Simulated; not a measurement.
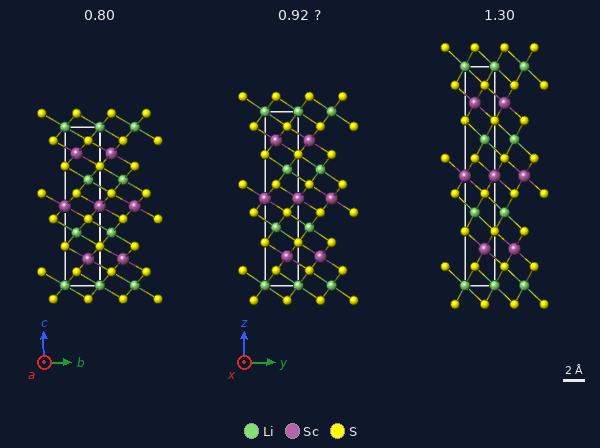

A scan of solid LiScS$_{2}$ (R-3m): the ratio of the cell's length along z to its lengths across, counted as 1 for the reference, is changed at fixed volume (a c/a path), with the atoms kept at their fractional coordinates. x, y and z are the Cartesian axes of the input. Style: ball-and-stick. Shown: the conventional cell (3 times the calculation's cell), repeated 2 × 2 × 1 with one cell outlined, along the a axis. Lengths and directions refer to the drawn axes.

Computed with an electronic-structure code, DFT LDA, scalar-relativistic, plane waves, PAW. (plane-wave cutoff 420 eV; k-point mesh 9 × 9 × 9; occupations gaussian; smearing width 0.05 eV; no spin polarisation). Energies (free energies at the smearing named) are counted from the cell as listed in its source, which wasn't relaxed.

```
axial ratio over its reference value  ΔE (meV/atom)
                                0.80          137.2
                                0.85           79.2
                                0.92              ?
                                0.96            6.8
                                1.00            0.0
                                1.05            5.7
                                1.10           26.8
                                1.20          112.3
                                1.30          251.1
```

> Estimate the missing energy from the other rows, and compare with the calculation.

A straight line between the two neighbours gives 33.1 meV/atom. A cubic through the four nearest rows (0.80, 0.85, 0.96, 1.00) gives, with Lagrange weights, (−0.1400)(137.2) + (0.4655)(79.2) + (0.9545)(6.8) + (−0.2800)(0.0) = 24.2 meV/atom. The calculation gives 24.0 meV/atom, so the cubic is 0.2 meV/atom too high and the straight line 9.1 meV/atom too high, as the curve bends upwards here.

The whole profile:

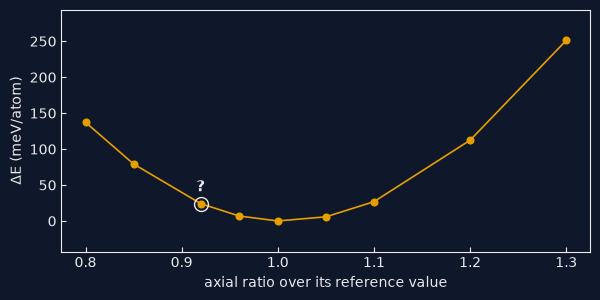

Run times: 9 of the runs behind this (LDA single point; inputs of 4 atoms) took 4.5 to 6.2 s of wall time each (median 4.7 s), on one thread (processor not recorded). The program was a development build.
